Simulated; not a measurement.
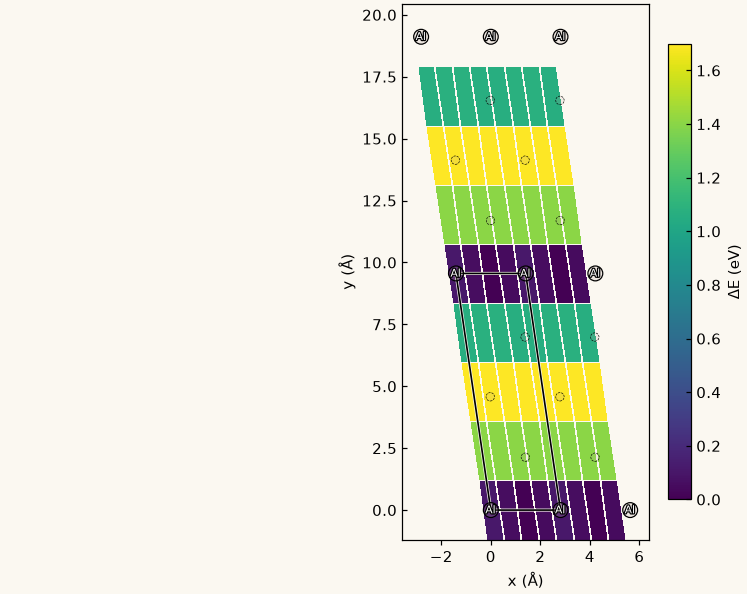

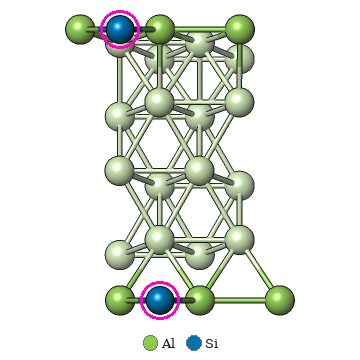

Energy landscape of Si on an Al(101) slab cut from the P6_3/mmc phase, its upper half relaxed before the scan (18 atoms of substrate and one adsorbate in a 2 × 1 cell). Si is moved over the surface cell at a fixed height above a rigid substrate; the origin of the map has the adsorbate above Al17; the height is held at 2.80 Å. Places are given modulo a cell vector. The map is drawn in real space over the plane of the surface. Grid: 4 × 4 points. Places are given in fractions of the 1 × 1 surface cell. All energies are given in eV relative to the lowest grid point. The runs have no spin polarisation, so an open-shell adsorbate far from the surface lies too high. At a fixed height the lowest place need not be the adsorption site. Theory: DFT PBE+D3(BJ), scalar-relativistic, plane waves, PAW. Settings: cutoff 420 eV, k-mesh 5×3×1, gaussian smearing 0.1 eV, no spin polarisation.

Drawn: one coloured cell a grid point, labelled circles for the atoms of the top layer and small ones for the second layer, the outline of one cell of the 2 × 2 shown. The second picture is the structure at the lowest point; rings mark the moved atoms.

**Where are the lowest and the highest points?**

The lowest grid point is at a bridge site between two Al atoms, (2/4, 0/4) of the cell vectors. The highest grid point, (3/4, 2/4) of the cell vectors, lies 1.70 eV above the lowest.

Time for the 16 points that were run: 21 min on 1 thread of Arm Neoverse V2, on a shared host.

PAW datasets: the set soft_1.
